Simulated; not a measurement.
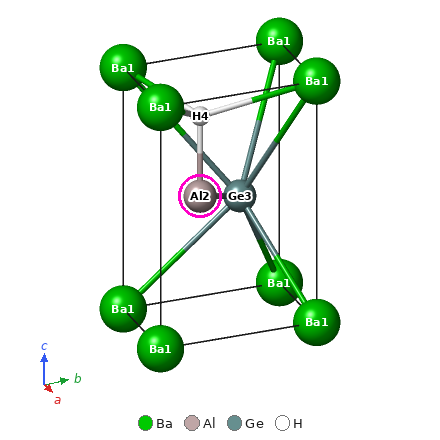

Two computed energy maps of cells of BaAlGeH. The picture above is the structure of the first map.

Map 1

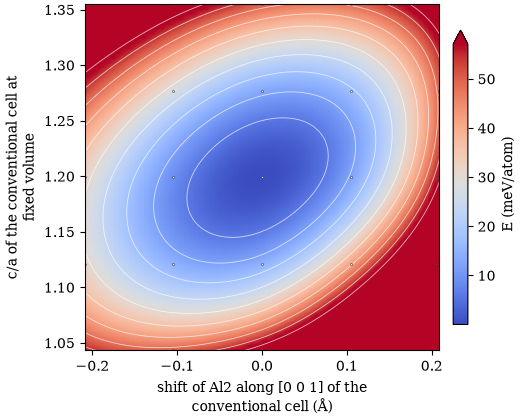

BaAlGeH (P3m1, No. 156; 4 atoms in the cell). 
- The energy is mapped over a free internal coordinate and the cell.
- The first coordinate is: shift of Al2 along [0 0 1] of the conventional cell, Cartesian (0 0 1), its symmetry partners moved as symmetry demands (measured in the relaxed cell); the second: c/a of the conventional cell at fixed volume.
- Nothing is relaxed (all other coordinates fixed).
- The scan uses a 5 × 5 grid.
- Points are written as (first, second).
- All energies are given in meV/atom relative to the lowest grid point.
- Level of theory: DFT PBE, scalar-relativistic, plane waves, PAW. Settings: cutoff 520 eV, k-mesh 9×9×6 in the order of the run's cell vectors, gaussian smearing 0.05 eV, no spin polarisation.

The picture shows a smooth colour map with a few white contour lines, dots at the grid points, one colour for all values above the top of the scale. Between grid points the surface is interpolated.

Map 2

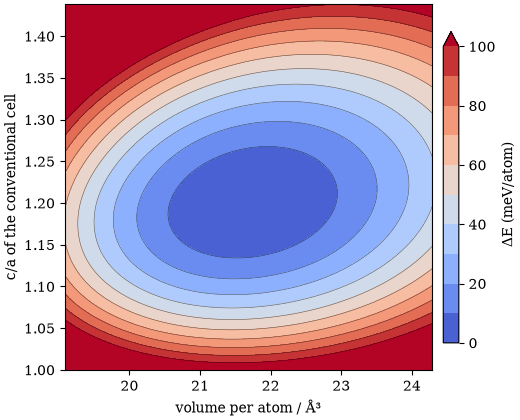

BaAlGeH (P3m1, No. 156; 4 atoms in the cell). The energy is mapped over volume and the cell's shape. The first coordinate is: volume per atom; the second: c/a of the conventional cell. Nothing is relaxed (fractional coordinates fixed). The scan uses a 7 × 7 grid. Points are written as (first, second). Energies: meV/atom, counted from the lowest grid point. Level of theory: DFT PBE, scalar-relativistic, plane waves, PAW. Settings: cutoff 520 eV, k-mesh 9×9×6 in the order of the run's cell vectors, gaussian smearing 0.05 eV, no spin polarisation.

In the figure: filled contours, one colour for all values above the top of the scale. Between grid points the surface is interpolated.

### Summarise the maps one by one.

Map 1: The lowest grid point is at (0.000 Å, 1.199). It is the only kind of minimum in the scanned range. The highest grid point, (0.209 Å, 1.043), lies 202 meV/atom above the lowest. Round the minimum the valley is somewhat tilted: raising the first coordinate shifts the best value of the second coordinate upwards (coupling k₁₂/√(k₁₁k₂₂) about −0.4).
Map 2: The lowest grid point is at (21.69 Å³, 1.199). No other kind of well shows on this grid. The highest grid point, (19.08 Å³, 1.438), lies 227 meV/atom above the lowest. Round the minimum the valley is somewhat tilted: raising volume per atom shifts the best value of c/a of the conventional cell upwards (coupling k₁₂/√(k₁₁k₂₂) about −0.2).

### Maps 1, 2 start from a relaxed reference structure. Do they show a way to lower its energy?

No. In each of them the reference is the lowest point, within the accuracy of the grid, so it is stable against the distortions scanned (other distortions weren't tried).

Timing: of two timed runs behind this (inputs of 4 atoms), the shorter needed 5.8 min of wall time and the longer 11 min, on one thread of Arm Neoverse V2. Launch command: `dft run input.yaml --threads 1 --pin off --max-ram 2048MiB --backend cpu --events-out ev --progress --plain --runs-dir out`. The hosts were shared with other jobs. The program was a development build.
